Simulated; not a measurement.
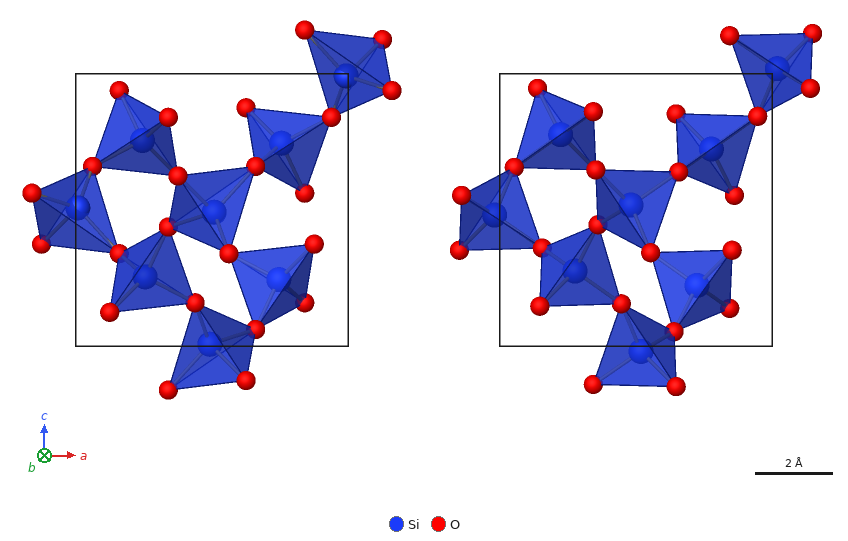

Two geometries of a crystal of SiO₂ (set up in P2_13), drawn at one scale. One is the start of a relaxation, the other its converged end. The picture is a polyhedral view of the cell of the calculation, seen along the b axis.

All numbers below come from an electronic-structure code, DFT LDA, scalar-relativistic, plane waves, PAW. Set-up: plane-wave cutoff 420 eV; k-point mesh 4 × 4 × 4; occupations gaussian; smearing width 0.02 eV; no spin polarisation; atoms relaxed in a fixed cell; force threshold 0.01 eV/Å; at most 40 steps.

**Which one is relaxed?**

The right one is the relaxed one. Case: the database's cell, atoms relaxed. The energy falls by 229 meV per atom in 4 accepted moves (5 points after the start). Largest force component: 2.4 eV/Å at the start, 0.00049 eV/Å at the end. The line search rejected the trial step at point 4 of the run, counted from 0. The largest moves, 0.33 Å, are those of Si atoms. By element the largest moves are Si 0.33 Å, O 0.28 Å. The lattice vectors keep their values. Near-neighbour distances that change, for instance: O–Si 1.668 → 1.607 Å, O–Si 1.649 → 1.598 Å, O–Si 1.612 → 1.600 Å, O–Si 1.597 → 1.606 Å. Among the angles between lasting bonds that change: O–Si–O 95.4° → 108.9°, Si–O–Si 138.0° → 149.6°, O–Si–O 119.1° → 110.0°. The space group stays P2_13 (No. 198).

The LDA relaxation behind this (24 atoms in its input) took 34 s (wall time) on 4 threads of virtual AMD Turin (Zen 5), with a peak memory of 1 GiB. Command: `dft run input.yaml --threads 4 --pin off --max-ram 10240MiB --backend cpu --events-out ev --progress --plain --runs-dir out`. The host was shared, so the time is rough. The program was a development build.
